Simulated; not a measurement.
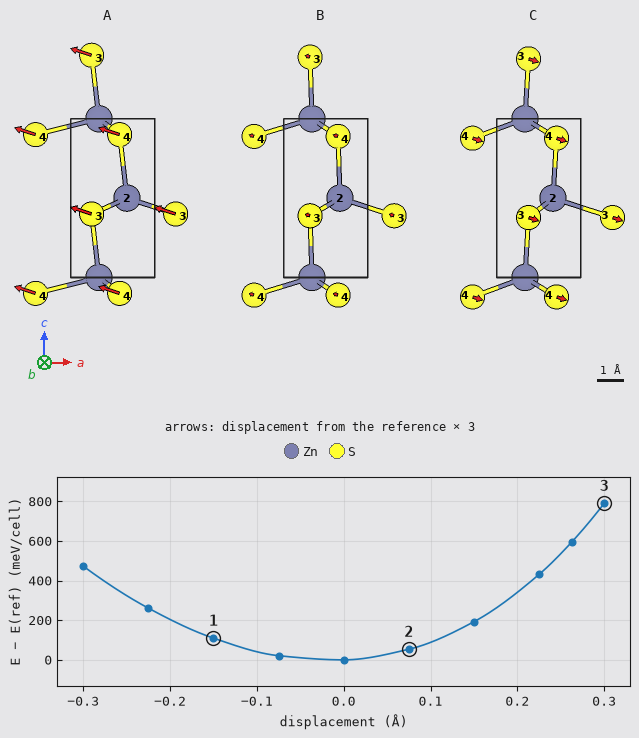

A scan of solid ZnS (P6_3mc): the whole S sublattice is shifted rigidly, towards the nearest copy of atom 2 (Zn) at 2.314 Å, all else fixed. The frames are shuffled; the numbered points of the plot belong to them. The picture is a ball-and-stick view of the cell of the calculation, repeated 1 × 2 × 1 with one cell outlined, seen along the b axis. Red arrows: displacements from the reference.

These are results of an electronic-structure code, DFT PBE, scalar-relativistic, plane waves, PAW, not measurements. (plane-wave cutoff 420 eV; k-point mesh 12 × 12 × 6; occupations fermi dirac; smearing width 0.02 eV; no spin polarisation). Energies (free energies at the smearing named) are counted from the cell as listed in its source, which wasn't relaxed.

Which frame belongs to which numbered point?

Answer. Point 1 is frame C (the displacement −0.15 Å, 110 meV/cell); 2 is frame B (the displacement 0.075 Å, 54 meV/cell); 3 is frame A (the displacement 0.30 Å, 790 meV/cell). The lowest computed point lies at the displacement 0.00 Å (0 meV/cell). At the ends of the scan the energy is 473 meV/cell (−0.30 Å) and 790 meV/cell (0.30 Å). A fit over the points gives a curvature at zero of about 13 eV/Å² per cell. The well is lopsided: at ±0.3000 Å the energy is 1.7 times higher on the positive side. At the highest point the shortest interatomic distance is 2.01 Å, against 2.31 Å in the reference. The distortion takes the space group from P6_3mc to Cm.

Cost: 10 of the runs behind this (PBE single point; inputs of 4 atoms) took 5.1 to 17 s of wall time each (median 16 s), on one thread of Intel Xeon 6975P-C (Granite Rapids). Launch command: `dft run input.yaml --threads 1 --pin off --max-ram 2560MiB --backend cpu --events-out ev --progress --plain --runs-dir out`. The hosts were shared, so the times are rough. The program was a development build.
